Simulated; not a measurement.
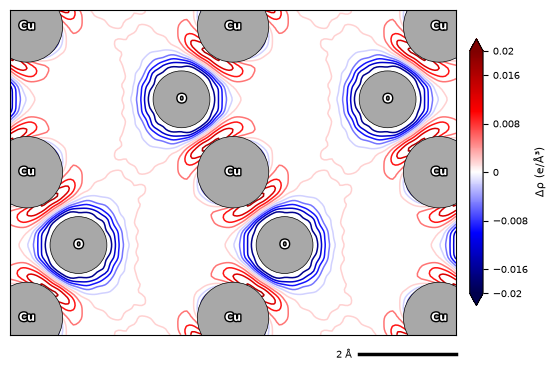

Cu2O. Difference of the valence pseudo-densities of two functionals at the same geometry, on the (101) plane of the calculation cell: PBE less r2SCAN.

Both computed with an electronic-structure code (plane waves, PAW), on the same k-point mesh. Grey discs cover the atomic cores.

```xyz
6
Lattice="4.2600 0.0000 0.0000 0.0000 4.2600 0.0000 0.0000 0.0000 4.2600" Properties=species:S:1:pos:R:3 pbc="T T T"
Cu    1.0650    1.0650    1.0650
Cu    1.0650    3.1950    3.1950
Cu    3.1950    3.1950    1.0650
Cu    3.1950    1.0650    3.1950
O     0.0000    0.0000    0.0000
O     2.1300    2.1300    2.1300
```

**Where does the change of functional move the electrons?**

Against r2SCAN, PBE gives more density around Cu (+0.006 e/Å³ on average at 1.0 Å from the nucleus), less density around O (−0.014 e/Å³ on average at 0.7 Å from the nucleus) and a change of +0.007 e/Å³ at the midpoint of Cu–O.

Cost: of two timed runs behind this (inputs of 6 atoms), the shorter took 24 s of wall time and the longer 48 s, on one thread of Arm Neoverse N1. The hosts were shared, and the program was a development build.
